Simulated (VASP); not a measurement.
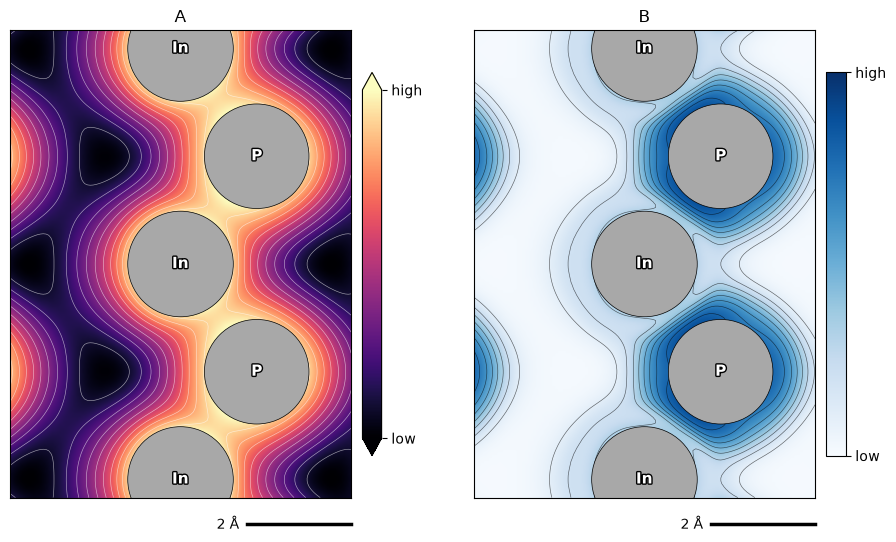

InP: 2 fields on the (101) plane of the conventional cell, with unlabelled colour scales. Grey discs cover the atomic cores.

Space group F-43m.

Computed with Kohn-Sham DFT of a periodic cell, PBEsol, VASP PAW PBE potentials, recommended (VASP 6.6.1).

```
In P
1.0
     5.87818    0.00000    0.00000
     0.00000    0.00000   -5.87818
     0.00000    5.87818    0.00000
In P
4 4
Cartesian
  2.9391 0.0000 -2.9391
  0.0000 2.9391 -2.9391
  0.0000 0.0000 0.0000
  2.9391 2.9391 0.0000
  1.4695 1.4695 -4.4086
  4.4086 4.4086 -4.4086
  4.4086 1.4695 -1.4695
  1.4695 4.4086 -1.4695
```

**The panels show electron localisation function and valence pseudo-density in some order. Assign them.**

Panel A: valence pseudo-density. Panel B: electron localisation function. From the grid: In–P (2.55 Å): the density is about 0.45 e/Å³ at the midpoint; the ELF peaks at about 0.90 in the valence shell of P, 0.9 Å from its nucleus, and is about 0.55 at the midpoint.

The PBEsol single point behind this (2 atoms in its input) took 22 s (wall time) on one MPI rank of AMD EPYC 9R45 (Zen 5). Launch command: `mpirun -np 1 vasp_std > vasp.out`. The host was shared with other jobs, which can slow a run.
